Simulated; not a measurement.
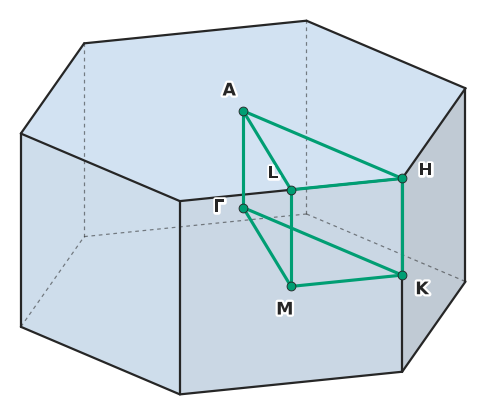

Crystal: Ir, the input geometry of an electronic-structure calculation (not necessarily at equilibrium). The figure shows the first Brillouin zone with its special points and a band path. Symmetry computed with spglib at a tolerance of 0.002 Å; standard conventional cell.

Labels and path follow the convention of Hinuma et al. (2017), as computed by seekpath.

> Which Bravais lattice has this zone?

A primitive hexagonal lattice (hP; extended symbol hP2). The zone is a hexagonal prism in its combinatorial type: 8 faces (6 with 4 edges, 2 with 6 edges), 18 edges, 12 vertices.

> In which order does the conventional band path visit the special points?

Γ–M–K–Γ–A–L–H–A | L–M | H–K

The LDA single point behind this (2 atoms in its input) needed 6.9 s of wall time on one thread (processor not recorded). The program was a development build.
